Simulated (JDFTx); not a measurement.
**Geometry relaxation of TiRh (part 2 of 2)**

TiRh (Pm-3m, 2 atoms in the cell); Kohn-Sham DFT of a periodic cell, TPSS, SG15-PBE-1.2, no spin polarisation (JDFTx 1.7.0 (patched build)); cutoff 1088.45 eV, 3×3×3 k-mesh, fermi-dirac of 0.05 eV. The structure derives from a Materials Project entry. The settings are looser than a standard set-up, so the numbers are not reference values.

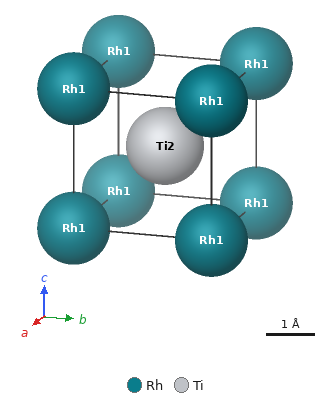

Figure 1. The geometry at step 2 of the log (spheres-only view of the cell of the calculation, seen slightly off an axis; atoms are numbered from 1 in the order of the input).

The program's output, continued
```
-------- Electronic minimization -----------
Will mix electronic and kinetic density at each iteration.
	FillingsUpdate:  mu: +0.705520676  nElectrons: 29.000000
	FillingsUpdate:  mu: +0.747216747  nElectrons: 29.000000
SCF: Cycle:  0   F: -166.178562138982215   dF: +4.022e-02   |Residual|: 7.974e-01   |deigs|: 1.106e-03
	FillingsUpdate:  mu: +0.736116943  nElectrons: 29.000000
SCF: Cycle:  1   F: -166.148606795479736   dF: +2.996e-02   |Residual|: 6.600e-01   |deigs|: 4.294e-02
	FillingsUpdate:  mu: +0.732418167  nElectrons: 29.000000
SCF: Cycle:  2   F: -166.234149857583645   dF: -8.554e-02   |Residual|: 2.082e-01   |deigs|: 2.803e-02
	FillingsUpdate:  mu: +0.730966762  nElectrons: 29.000000
SCF: Cycle:  3   F: -166.239980179697000   dF: -5.830e-03   |Residual|: 2.590e-02   |deigs|: 5.578e-03
	FillingsUpdate:  mu: +0.731268983  nElectrons: 29.000000
SCF: Cycle:  4   F: -166.239840986570897   dF: +1.392e-04   |Residual|: 3.139e-02   |deigs|: 5.702e-04
	FillingsUpdate:  mu: +0.731569841  nElectrons: 29.000000
SCF: Cycle:  5   F: -166.239991885983500   dF: -1.509e-04   |Residual|: 4.008e-03   |deigs|: 9.040e-04
	FillingsUpdate:  mu: +0.731539522  nElectrons: 29.000000
SCF: Cycle:  6   F: -166.239987004708013   dF: +4.881e-06   |Residual|: 5.456e-03   |deigs|: 2.717e-04
	FillingsUpdate:  mu: +0.731563522  nElectrons: 29.000000
SCF: Cycle:  7   F: -166.239994319348824   dF: -7.315e-06   |Residual|: 1.465e-03   |deigs|: 1.213e-04
	FillingsUpdate:  mu: +0.731561945  nElectrons: 29.000000
SCF: Cycle:  8   F: -166.239994980378327   dF: -6.610e-07   |Residual|: 2.289e-04   |deigs|: 4.196e-05
	FillingsUpdate:  mu: +0.731571375  nElectrons: 29.000000
SCF: Cycle:  9   F: -166.239994987512688   dF: -7.134e-09   |Residual|: 1.491e-04   |deigs|: 1.272e-05
	FillingsUpdate:  mu: +0.731571084  nElectrons: 29.000000
SCF: Cycle: 10   F: -166.239994990501856   dF: -2.989e-09   |Residual|: 6.142e-05   |deigs|: 5.488e-06
	FillingsUpdate:  mu: +0.731570522  nElectrons: 29.000000
SCF: Cycle: 11   F: -166.239994992275001   dF: -1.773e-09   |Residual|: 3.121e-05   |deigs|: 2.066e-06
	FillingsUpdate:  mu: +0.731569940  nElectrons: 29.000000
SCF: Cycle: 12   F: -166.239994992497657   dF: -2.227e-10   |Residual|: 2.467e-05   |deigs|: 7.737e-07
	FillingsUpdate:  mu: +0.731569788  nElectrons: 29.000000
SCF: Cycle: 13   F: -166.239994992695785   dF: -1.981e-10   |Residual|: 6.399e-06   |deigs|: 7.990e-07
SCF: Converged (|Delta E|<1.000000e-09 for 2 iters).

Setting wave functions to eigenvectors of Hamiltonian
# Lattice vectors:
R =
[      5.82091            0            0  ]
[            0      5.82091            0  ]
[            0            0      5.82091  ]
unit cell volume = 197.23

# Strain tensor in Cartesian coordinates:
[   -0.0112064            0            0  ]
[            0   -0.0112064            0  ]
[            0            0   -0.0112064  ]

# Stress tensor in Cartesian coordinates [Eh/a0^3]:
[ -4.10799e-06            0            0  ]
[            0 -4.10799e-06            0  ]
[            0            0 -4.10799e-06  ]

# Ionic positions in cartesian coordinates:
ion Rh  -0.000000000024720  -0.000000000024720  -0.000000000024720 1
ion Ti   2.910453853629717   2.910453853629717   2.910453853629717 1

# Forces in Cartesian coordinates:
force Rh  -0.000000000000000  -0.000000000000000  -0.000000000000000 1
force Ti   0.000000000000000   0.000000000000000   0.000000000000000 1

# Energy components:
   Eewald =     -133.6337700761969813
       EH =       29.5834367927427273
     Eloc =      -95.3840139068424406
      Enl =       -5.2854693057864388
      Exc =      -18.1024409788362064
       KE =       56.5844613032410422
-------------------------------------
     Etot =     -166.2377961716783261
       TS =        0.0021988210174446
-------------------------------------
        F =     -166.2399949926957845

LatticeMinimize: Iter:   2  F: -166.239994992695785  |grad|_K:  2.384e-04  alpha:  1.000e+00  linmin:  1.000e+00

-------- Electronic minimization -----------
Will mix electronic and kinetic density at each iteration.
	FillingsUpdate:  mu: +0.731569788  nElectrons: 29.000000
	FillingsUpdate:  mu: +0.730742799  nElectrons: 29.000000
SCF: Cycle:  0   F: -166.239972066016747   dF: +1.554e-05   |Residual|: 1.496e-02   |deigs|: 3.812e-07
	FillingsUpdate:  mu: +0.730964744  nElectrons: 29.000000
SCF: Cycle:  1   F: -166.239939531079017   dF: +3.253e-05   |Residual|: 1.568e-02   |deigs|: 8.271e-04
	FillingsUpdate:  mu: +0.731067929  nElectrons: 29.000000
SCF: Cycle:  2   F: -166.239991376673203   dF: -5.185e-05   |Residual|: 4.691e-03   |deigs|: 5.716e-04
	FillingsUpdate:  mu: +0.731087939  nElectrons: 29.000000
SCF: Cycle:  3   F: -166.239995169015714   dF: -3.792e-06   |Residual|: 7.487e-04   |deigs|: 1.278e-04
	FillingsUpdate:  mu: +0.731082686  nElectrons: 29.000000
SCF: Cycle:  4   F: -166.239995190782423   dF: -2.177e-08   |Residual|: 5.023e-04   |deigs|: 6.400e-06
	FillingsUpdate:  mu: +0.731071723  nElectrons: 29.000000
SCF: Cycle:  5   F: -166.239995225709265   dF: -3.493e-08   |Residual|: 1.529e-04   |deigs|: 1.589e-05
	FillingsUpdate:  mu: +0.731066471  nElectrons: 29.000000
SCF: Cycle:  6   F: -166.239995227934287   dF: -2.225e-09   |Residual|: 6.791e-05   |deigs|: 6.743e-06
	FillingsUpdate:  mu: +0.731067798  nElectrons: 29.000000
SCF: Cycle:  7   F: -166.239995228850461   dF: -9.162e-10   |Residual|: 2.556e-05   |deigs|: 2.573e-06
	FillingsUpdate:  mu: +0.731067093  nElectrons: 29.000000
SCF: Cycle:  8   F: -166.239995228947720   dF: -9.726e-11   |Residual|: 1.009e-05   |deigs|: 1.026e-06
SCF: Converged (|Delta E|<1.000000e-09 for 2 iters).

Setting wave functions to eigenvectors of Hamiltonian
# Lattice vectors:
R =
[      5.82202            0            0  ]
[            0      5.82202            0  ]
[            0            0      5.82202  ]
unit cell volume = 197.342

# Strain tensor in Cartesian coordinates:
[    -0.011018            0            0  ]
[            0    -0.011018            0  ]
[            0            0    -0.011018  ]

# Stress tensor in Cartesian coordinates [Eh/a0^3]:
[ -1.89638e-07            0            0  ]
[            0 -1.89638e-07            0  ]
[            0            0 -1.89638e-07  ]

# Ionic positions in cartesian coordinates:
ion Rh  -0.000000000024725  -0.000000000024725  -0.000000000024725 1
ion Ti   2.911008470273893   2.911008470273893   2.911008470273893 1

# Forces in Cartesian coordinates:
force Rh   0.000000000000000  -0.000000000000000  -0.000000000000000 1
force Ti   0.000000000000000   0.000000000000000   0.000000000000000 1

# Energy components:
   Eewald =     -133.6083096511023030
       EH =       29.5956958479758612
     Eloc =      -95.4209031719181411
      Enl =       -5.2855426445591913
      Exc =      -18.1019086627171006
       KE =       56.5831721061968693
-------------------------------------
     Etot =     -166.2377961761240499
       TS =        0.0021990528236807
-------------------------------------
        F =     -166.2399952289477199

LatticeMinimize: Iter:   3  F: -166.239995228947720  |grad|_K:  1.101e-05  alpha:  1.000e+00  linmin: -1.000e+00

-------- Electronic minimization -----------
Will mix electronic and kinetic density at each iteration.
	FillingsUpdate:  mu: +0.731067093  nElectrons: 29.000000
	FillingsUpdate:  mu: +0.731029446  nElectrons: 29.000000
SCF: Cycle:  0   F: -166.239995191227564   dF: +2.241e-08   |Residual|: 5.773e-04   |deigs|: 6.887e-10
	FillingsUpdate:  mu: +0.731036953  nElectrons: 29.000000
SCF: Cycle:  1   F: -166.239995140725625   dF: +5.050e-08   |Residual|: 6.368e-04   |deigs|: 3.305e-05
	FillingsUpdate:  mu: +0.731041690  nElectrons: 29.000000
[... 2 further cycles ...]
SCF: Cycle:  4   F: -166.239995228916911   dF: -2.876e-11   |Residual|: 2.568e-05   |deigs|: 2.543e-06
	FillingsUpdate:  mu: +0.731044050  nElectrons: 29.000000
SCF: Cycle:  5   F: -166.239995229011612   dF: -9.470e-11   |Residual|: 7.856e-06   |deigs|: 6.292e-07
SCF: Converged (|Delta E|<1.000000e-09 for 2 iters).

Setting wave functions to eigenvectors of Hamiltonian
# Lattice vectors:
R =
[      5.82207            0            0  ]
[            0      5.82207            0  ]
[            0            0      5.82207  ]
unit cell volume = 197.347

# Strain tensor in Cartesian coordinates:
[   -0.0110096            0            0  ]
[            0   -0.0110096            0  ]
[            0            0   -0.0110096  ]

# Stress tensor in Cartesian coordinates [Eh/a0^3]:
[    1.099e-07            0            0  ]
[            0    1.099e-07            0  ]
[            0            0    1.099e-07  ]

# Ionic positions in cartesian coordinates:
ion Rh  -0.000000000024725  -0.000000000024725  -0.000000000024725 1
ion Ti   2.911033246223913   2.911033246223913   2.911033246223913 1

# Forces in Cartesian coordinates:
force Rh  -0.000000000000000  -0.000000000000000  -0.000000000000000 1
force Ti  -0.000000000000000   0.000000000000000  -0.000000000000000 1

# Energy components:
   Eewald =     -133.6071725040748106
       EH =       29.5962521460601558
     Eloc =      -95.4225647479268986
      Enl =       -5.2855420303410021
      Exc =      -18.1018858004358911
       KE =       56.5831167748182651
-------------------------------------
     Etot =     -166.2377961619001780
       TS =        0.0021990671114380
-------------------------------------
        F =     -166.2399952290116119

LatticeMinimize: Iter:   4  F: -166.239995229011612  |grad|_K:  6.381e-06  alpha:  1.000e+00  linmin:  1.000e+00
LatticeMinimize: Converged (|Delta F|<1.000000e-06 for 2 iters).

Dumping 'run.eigStats' ...
	eMin: -2.198042 at state 0 ( [ +0.000000 +0.000000 +0.000000 ] spin 0 )
	HOMO: +0.700647 at state 1 ( [ +0.000000 +0.000000 +0.333333 ] spin 0 )
	mu  : +0.731044
	LUMO: +0.732441 at state 2 ( [ +0.000000 +0.333333 +0.333333 ] spin 0 )
	eMax: +1.206410 at state 1 ( [ +0.000000 +0.000000 +0.333333 ] spin 0 )
	HOMO-LUMO gap: +0.031795
	Optical gap  : +0.049878 at state 1 ( [ +0.000000 +0.000000 +0.333333 ] spin 0 )
Done!
```

Trajectory as extended XYZ (Å, eV, eV/Å), 5 frames, from step=0 to step=4
```
2
Lattice="3.1152 0.0000 0.0000 0.0000 3.1152 0.0000 0.0000 0.0000 3.1152" Properties=species:S:1:pos:R:3:forces:R:3 step=0 energy=-4523.60051
Rh    0.0000    0.0000    0.0000    0.0000   0.0000   0.0000
Ti    1.5576    1.5576    1.5576    0.0000   0.0000   0.0000
2
Lattice="3.1112 0.0000 0.0000 0.0000 3.1112 0.0000 0.0000 0.0000 3.1112" Properties=species:S:1:pos:R:3:forces:R:3 step=1 energy=-4523.60484
Rh    0.0000    0.0000    0.0000    0.0000   0.0000   0.0000
Ti    1.5556    1.5556    1.5556    0.0000   0.0000   0.0000
2
Lattice="3.0803 0.0000 0.0000 0.0000 3.0803 0.0000 0.0000 0.0000 3.0803" Properties=species:S:1:pos:R:3:forces:R:3 step=2 energy=-4523.62071
Rh    0.0000    0.0000    0.0000    0.0000   0.0000   0.0000
Ti    1.5401    1.5401    1.5401    0.0000   0.0000   0.0000
2
Lattice="3.0809 0.0000 0.0000 0.0000 3.0809 0.0000 0.0000 0.0000 3.0809" Properties=species:S:1:pos:R:3:forces:R:3 step=3 energy=-4523.62072
Rh    0.0000    0.0000    0.0000    0.0000   0.0000   0.0000
Ti    1.5404    1.5404    1.5404    0.0000   0.0000   0.0000
2
Lattice="3.0809 0.0000 0.0000 0.0000 3.0809 0.0000 0.0000 0.0000 3.0809" Properties=species:S:1:pos:R:3:forces:R:3 step=4 energy=-4523.62072
Rh    0.0000    0.0000    0.0000    0.0000   0.0000   0.0000
Ti    1.5405    1.5405    1.5405    0.0000   0.0000   0.0000
```

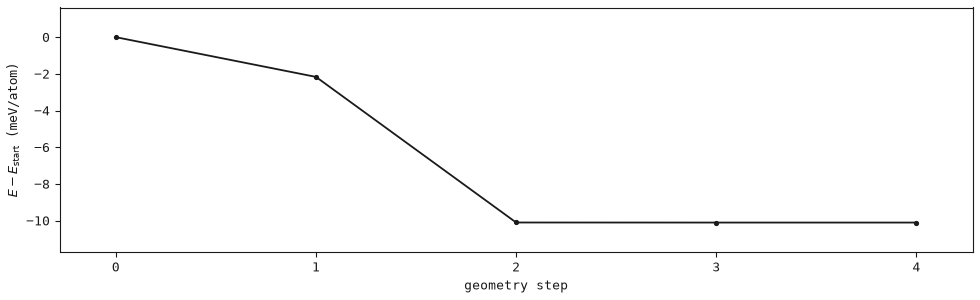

Figure 2. Progress of the relaxation, step by step (steps are counted from 0).

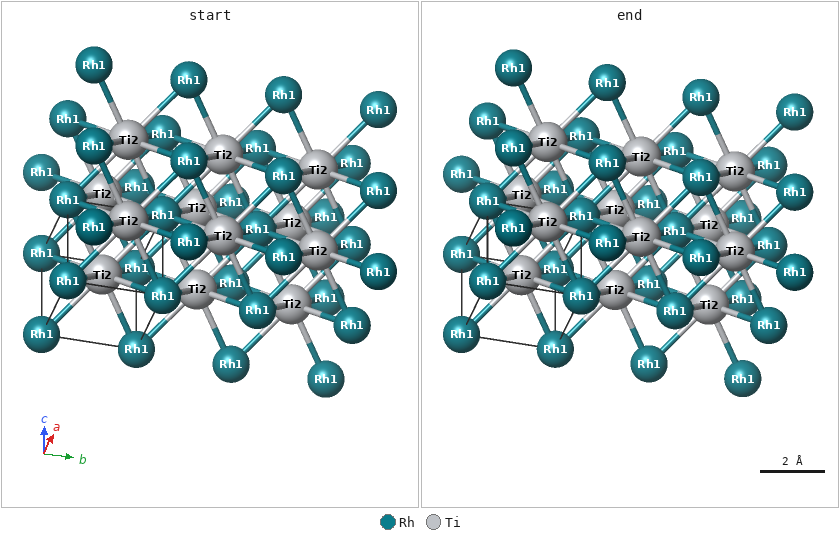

Figure 3. Before (left) and after (right) the relaxation, at one scale (ball-and-stick view of the cell of the calculation, repeated 2 × 3 × 2, seen at an oblique angle). Over 4 geometry steps the energy falls by 10.1 meV per atom. All forces vanish by symmetry, so only the cell relaxes. No atom moves by more than 0.005 Å relative to the cell. Cell: a = b = c 3.115 → 3.081 Å (−1.1 %). Volume −3.3 %. Distances before and after: Rh1–Ti2 2.698 → 2.668 Å. The space group stays Pm-3m (No. 221). (Atoms are counted from 1 in the order of the input.)

The run was set up as follows.

Input
```
lattice \
    5.8868786029     0.0000000000     0.0000000000 \
    0.0000000000     5.8868786029     0.0000000000 \
    0.0000000000     0.0000000000     5.8868786029
coords-type Cartesian
ion Rh     0.0000000000     0.0000000000     0.0000000000 1
ion Ti     2.9434393014     2.9434393014     2.9434393014 1

ion-species pseudo/Rh.upf
ion-species pseudo/Ti.upf
elec-cutoff 40 320
elec-ex-corr mgga-TPSS
kpoint-folding 3 3 3
elec-smearing Fermi 0.0018374661
elec-n-bands 21
electronic-SCF nIterations 100 energyDiffThreshold 1e-09
electronic-minimize nIterations 30 energyDiffThreshold 1e-7
forces-output-coords Cartesian
lattice-minimize nIterations 40 energyDiffThreshold 1e-6

dump-name run.$VAR
dump End Ecomponents EigStats BandEigs Kpoints Forces Stress
```

Run as:
```bash
jdftx -c 1 -i TiRh.in -o TiRh.out
```

Key numbers

- outcome: converged
- space group (tolerance 0.01 Å): Pm-3m (221)
- electrons treated: 29
- free energy: −4523.6207 eV
- Fermi energy: 19.893 eV
- gap on the k-point mesh: none (metallic)
- pressure: 0.00 GPa
- final volume: 29.24 Å³
- largest force (length of the vector) at the end: under 0.001 eV/Å
- final cell: a = 3.081 Å, b = 3.081 Å, c = 3.081 Å, α = 90.00°, β = 90.00°, γ = 90.00°
- hardware: 1 thread of Intel Xeon (Granite Rapids), 32 GiB of memory available, shared host

Remarks

Settings noted for this run: functional set to TPSS. The settings depart from the standard set-up of this series, which can bear on the numbers. Points of doubt noted for this run: coarse mesh; metagga forces on grid.
